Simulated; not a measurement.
**Bi2S: density, localisation and related maps**

Input

```
crystal:
  lattice:
    - [7.5257037404, 0.0, 0.0]
    - [0.0, 11.884725, 0.0]
    - [-1.0626695353, 0.0, 4.0306350365]
  atoms:
    - { symbol: Bi, position: [0.009054, 0.847451, 0.037229] }
    - { symbol: Bi, position: [0.990946, 0.347451, 0.462771] }
    - { symbol: Bi, position: [0.990946, 0.152549, 0.962771] }
    - { symbol: Bi, position: [0.009054, 0.652549, 0.537229] }
    - { symbol: Bi, position: [0.374648, 0.87911, 0.702828] }
    - { symbol: Bi, position: [0.625352, 0.37911, 0.797172] }
    - { symbol: Bi, position: [0.625352, 0.12089, 0.297172] }
    - { symbol: Bi, position: [0.374648, 0.62089, 0.202828] }
    - { symbol: S, position: [0.346944, 0.399662, 0.175143] }
    - { symbol: S, position: [0.653056, 0.899662, 0.324857] }
    - { symbol: S, position: [0.653056, 0.600338, 0.824857] }
    - { symbol: S, position: [0.346944, 0.100338, 0.675143] }
basis:
  ecutwfc: 420
kpoints:
  mp_grid: { grid: [6, 4, 10] }
hamiltonian:
  xc: pbe
scf:
  occupations: { method: gaussian, width: 0.1 }
output:
  forces: true
  stress: true
  eigenvalues: true
  write_density: true
  write_potential: true
  elf: true
  volumetric_format: npy
relax:
  adjacent_minimum: "off"
  f_tol: 0.01
  max_steps: 80
  cell: { stress_tol: 0.05 }
```

Command:

```sh
dft run input.yaml --threads 1 --pin off --max-ram 2560MiB --backend cpu --events-out ev --progress --plain --runs-dir out
```

Below, planes, directions and counts refer to the conventional cell (a = 7.44 Å, b = 12.08 Å, c = 4.19 Å, α = 90.00°, β = 105.89°, γ = 90.00°).

The fields are those of the run's last geometry, not of the input's.

Space group P2₁/c; a cell that goes back to a database of computed crystals (as listed there, or changed since), not necessarily the ambient phase; started from the database_14 prototype, which need not be the ambient phase.

Level of theory: DFT PBE, scalar-relativistic, plane waves, PAW.

Core electrons are frozen (PAW), and the valence fields are smoothed inside the atomic spheres.

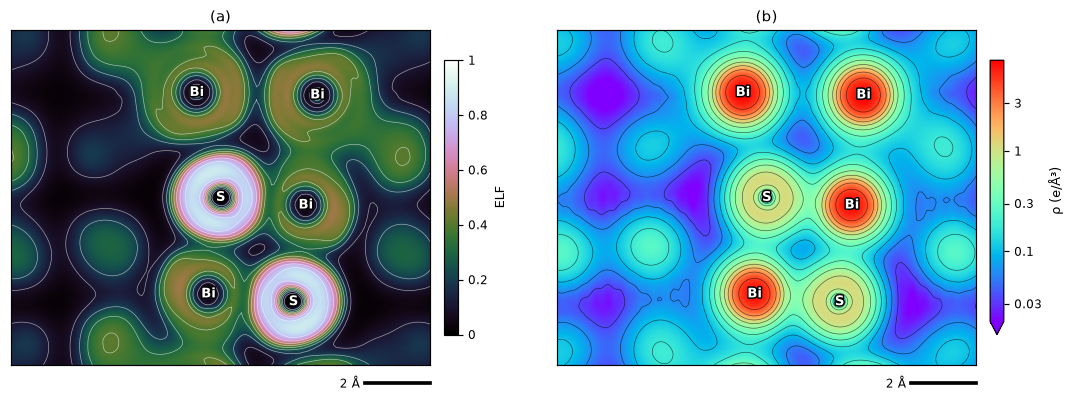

Figure 1. (a) electron localisation function; (b) valence pseudo-density on the (101) plane of the conventional cell.

**Interpret the plot.**

- The section cuts through Bi and S sites.
- Bi–S (2.61 Å): the density is about 0.45 e/Å³ at the midpoint; the ELF peaks at about 0.85 in the valence shell of S, 0.8 Å from its nucleus, and is about 0.45 at the midpoint.
- Bi–S (2.97 Å): ρ is about 0.24 e/Å³ halfway; the ELF peaks at about 0.85 in the valence shell of S, 0.8 Å from its nucleus, and drops to about 0.30 between the two atoms.
- Between the atoms the lowest density in this plane is 0.02 e/Å³.

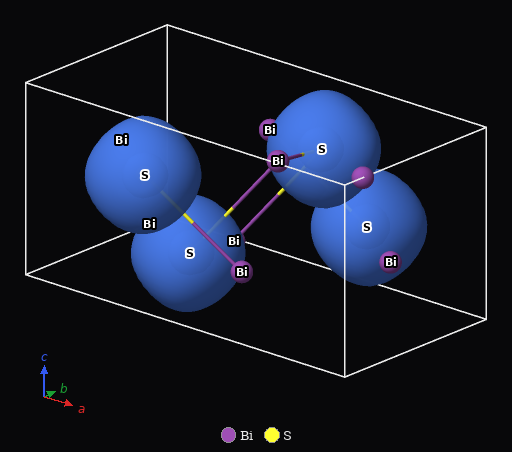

Figure 2. Isosurface of the electron localisation function at 0.65 (blue), seen slightly off an axis. Core shells and regions of very low density are left out. Sticks mark near contacts.

**Identify the bonds, lone pairs and shells in this picture.**

At this value the surface marks out four regions wrapped around S (the valence shell of each), counted in one cell of 12 atoms. Any copies at cell faces, edges or corners count once.

**Does the calculation make it a metal, or give it a gap?**

It is gapless in this calculation (a metal or semimetal).

The PBE cell relaxation behind this (12 atoms in its input) took 37 min on one thread of Arm Neoverse V2, with a peak memory of 2 GiB. The host was shared, so the time is rough. The program was a development build.
